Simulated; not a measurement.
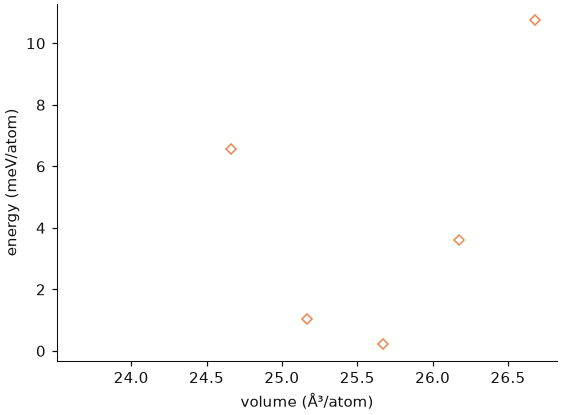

Plotted: energy against volume for InP, space group F-43m (No. 216).

Structure:
```xyz
2
Lattice="0.0000 2.9305 2.9305 2.9305 0.0000 2.9305 2.9305 2.9305 0.0000" Properties=species:S:1:pos:R:3 pbc="T T T"
In    0.0000    0.0000    0.0000
P     4.3957    4.3957    4.3957
```

How it was computed, with an electronic-structure code: plane-wave DFT, no spin polarisation; energies at scaled volumes of the given cell, shape and fractions fixed, counted from the fit's minimum, third-order Birch-Murnaghan fit. Level: r2SCAN with D4.

k mesh 8×8×8; occupations Fermi–Dirac; smearing width 0.05 eV; potentials built-in PAW; wave cutoff 500 eV; density cutoff 2000 eV.

The points at volume 23.66 Å³/atom and 24.16 Å³/atom are left out of the plot. What values does the calculation give there?

```csv
volume (Å³/atom),energy (meV/atom)
23.66,33.93
24.16,17.34
```

Time and hardware: the r2SCAN+D4 equation of state behind this (2 atoms in its input) took 19 s of wall time on 2 threads of Arm Neoverse V2. The host was shared with other jobs. The program was a development build.
